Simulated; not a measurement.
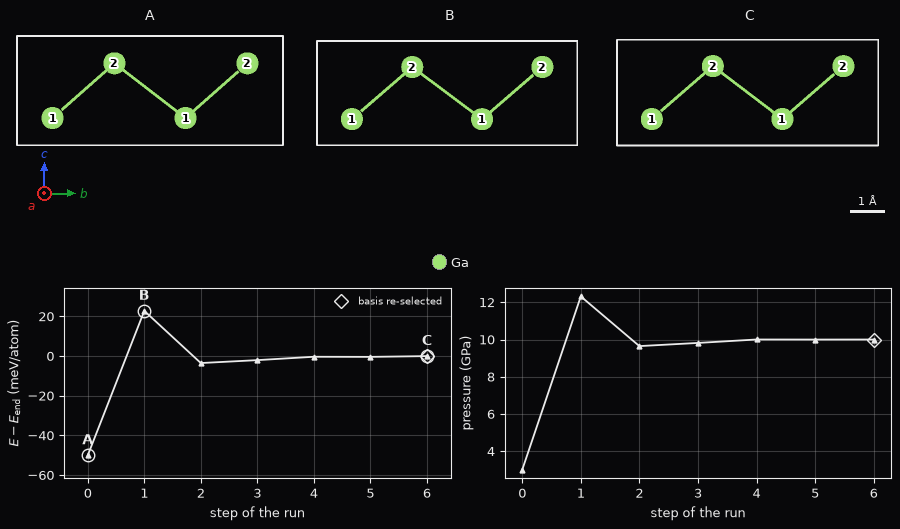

Frames of a relaxation of a crystal of Ga (set up in C2/c), marked on the history of the run. The picture is a ball-and-stick view of the conventional cell (2 times the calculation's cell), seen along the a axis. Lengths and directions refer to the drawn axes.

Case: relaxed at 10 GPa.

Method: DFT PBEsol, scalar-relativistic, plane waves, PAW. (plane-wave cutoff 420 eV; k-point mesh 16 × 16 × 12; occupations fermi dirac; smearing width 0.15 eV; target pressure 10 GPa; no spin polarisation; cell and atoms relaxed; force threshold 0.001 eV/Å; at most 60 steps)

What happens along the run?

Answer. The energy rises by 50.0 meV per atom in 5 accepted moves (6 points after the start). With the target pressure of 10 GPa, the enthalpy E + pV changes by −30.0 meV per atom. The largest force component goes from 0.00012 to 0.00062 eV/Å. The pressure goes from 3.00 to 10.00 GPa. At 1 point the geometry stayed and the basis and grid were re-selected for the new cell (energy shift of 0.4 meV per atom at most each time). No atom moves by more than 0.005 Å relative to the cell. The drawn cell changes as follows: a 2.705 → 2.636 Å (−2.6 %), b 7.860 → 7.720 Å (−1.8 %), c 3.240 → 3.134 Å (−3.3 %), β 93.7° → 93.9°; the volume changes by −7.5 %. Among the contacts that change: Ga1–Ga1 2.705 → 2.636 Å, Ga1–Ga2 2.742 → 2.675 Å, Ga1–Ga2 (another image) 2.652 → 2.586 Å, Ga1–Ga2 (another image) 2.844 → 2.779 Å. The space group stays C2/c (No. 15). Energy changes below include the shifts from bases selected anew. From step 0 to 1: volume −9.4 %, energy +72.8 meV per atom. From step 1 to 6: volume +2.1 %, energy −22.8 meV per atom.

```csv
step,"E − E(0), meV/atom","largest force component, eV/Å","pressure, GPa","volume, Å³/atom",note
0,0.00,0.0001,3.00,17.183,
1,72.84,0.0860,12.32,15.574,
2,46.53,0.0128,9.65,15.953,
3,48.00,0.0100,9.82,15.928,
4,49.70,0.0065,10.00,15.900,
5,49.64,0.0006,10.00,15.901,
6,50.03,0.0006,10.00,15.901,"same geometry, new basis"
```

Timing: a run of the PBEsol cell relaxation behind this (2 atoms in its input) took 3.3 min (wall time) on one thread of Arm Neoverse V2, with a peak memory of 0.71 GiB. The command was `dft run input.yaml --threads 1 --pin off --max-ram 3072MiB --backend cpu --events-out ev --progress --plain --runs-dir out`. The host was shared, and the program was a development build.
